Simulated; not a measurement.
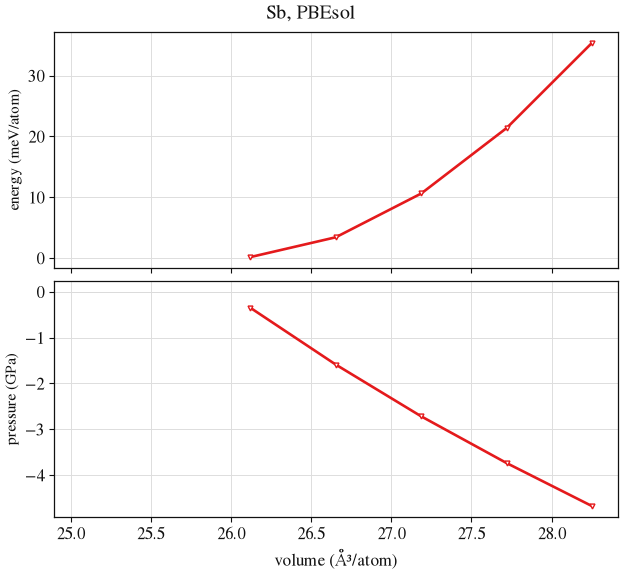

Plotted: energy and pressure against volume for Sb, space group P6_3/mmc (No. 194).

Structure:
```xyz
2
Lattice="3.3545 0.0000 0.0000 -1.6773 2.9051 0.0000 0.0000 0.0000 5.4702" Properties=species:S:1:pos:R:3 pbc="T T T"
Sb    1.6773    0.9684    4.1026
Sb    0.0000    1.9367    1.3675
```

Computed with an electronic-structure code: plane-wave DFT, no spin polarisation; energies at scaled volumes of the given cell, shape and fractions fixed, counted from the fit's minimum, third-order Birch-Murnaghan fit. Level: PBEsol.

- k mesh: 9×9×5
- occupations: Fermi–Dirac
- smearing width: 0.05 eV
- potentials: built-in PAW
- wave cutoff: 420 eV
- density cutoff: 1680 eV

The points at volume 25.05 Å³/atom and 25.59 Å³/atom are left out of the plot. What values does the calculation give there?

| volume (Å³/atom) | energy (meV/atom) | pressure (GPa) |
| --- | --- | --- |
| 25.05 | 7.37 | 2.65 |
| 25.59 | 1.27 | 1.05 |

Caveats: the atomic fractions, and in a volume scan the shape, are frozen while scaling, which makes layered, chain and framework solids too stiff.

Timing: a run of the PBEsol equation of state behind this (2 atoms in its input) took 13 s (wall time) on one thread of Intel Xeon at 2.3 GHz. The host was shared, and the program was a development build.
